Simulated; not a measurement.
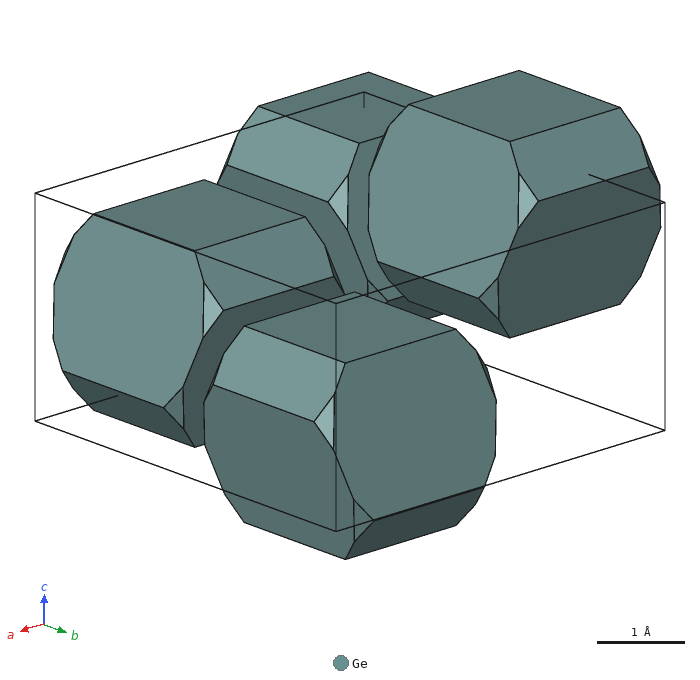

Computed Voronoi cells of the atoms in the unit cell of Ge (space group I4_1/amd (No. 141), a = 5.149 Å, b = 5.149 Å, c = 2.795 Å, α = 90.00°, β = 90.00°, γ = 90.00°), coloured by the element inside, shrunk a little to part them. The structure is a calculation's input; it may be strained or unrelaxed.

| site | Wyckoff | x | y | z |
| --- | --- | --- | --- | --- |
| Ge | 4b | 0.0000 | 0.5000 | 0.7500 |

Q: What share of the volume falls to each element, and how large are the cells?

A: Ge: 18.5 Å³ per atom, 100 % of the volume. The partition uses no radii, so it reflects positions alone and not ionic sizes.

Cost: the run behind this (2 atoms in its input) took 87 s of wall time on one thread (processor not recorded). The program was a development build.
